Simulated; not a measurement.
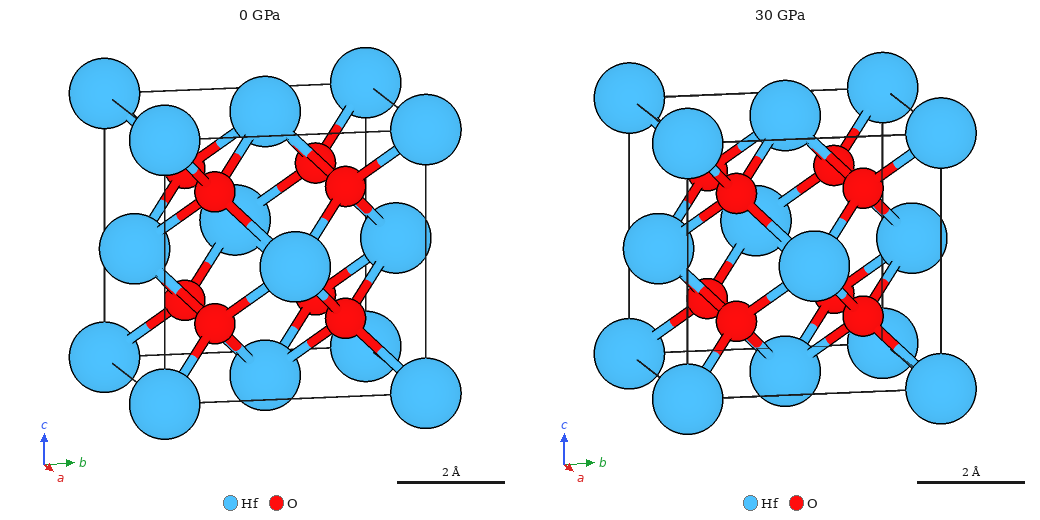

HfO2, fluorite (CaF₂ type), space group Fm-3m (No. 225), relaxed (cell and atoms) under a series of hydrostatic pressures; the conventional cell is drawn at the lowest and the highest, to one scale (sticks follow a distance rule). The start was a structure as deposited in the Crystallography Open Database. Other forms of this composition are known.

Alike in all runs: unnamed code; functional PBEsol; potentials all-electron LAPW, scalar-relativistic; basis error allowed 0.002 eV/atom; k mesh 9 × 9 × 9 on the run's cell of 3 atoms; occupations fermi-dirac, width 0.05 eV; no spin polarisation; no spin-orbit coupling.

| pressure (GPa) | volume (Å³/atom) | a (Å) |
| --- | --- | --- |
| 0.0 | 10.694 | 5.044 |
| 5.0 | 10.502 | 5.014 |
| 10.0 | 10.327 | 4.986 |
| 20.0 | ? | ? |
| 30.0 | 9.745 | 4.890 |

Fit a third-order Birch-Murnaghan equation to the rows given and use it to fill in the volume that is left out.

The fit gives V0 = 10.69 Å³/atom, B0 = 265 GPa and B0′ = 4.2, which puts the volume at 20.0 GPa at 10.01 Å³/atom. The run gave volume 10.014 Å³/atom; a 4.935 Å.

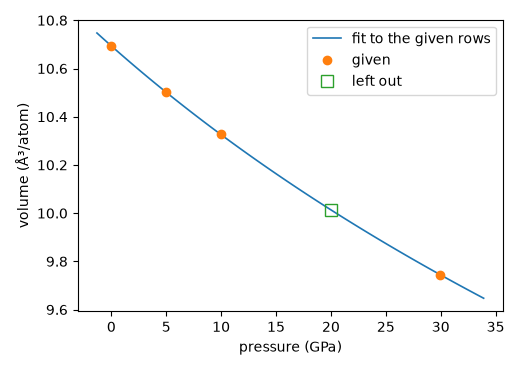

Volume against pressure, with the fit. The structure was kept in its own symmetry, so a change to another phase within this range wouldn't be seen. The gaps aren't listed, since this mesh can miss the band edges.

Caveat: spin-orbit coupling is left out, which matters for Hf, if less for volumes and forces than for levels.

Cost: 5 timed runs behind this (PBEsol cell relaxation; inputs of 3 atoms) took 24 to 27 s of wall time each (median 25 s), on 2 threads of Arm Neoverse V2. Launch command: `dft run input.yaml --threads 2 --pin off --max-ram 8192MiB --backend cpu --events-out ev --progress --plain --runs-dir out`. The hosts were shared, and the program was a development build.
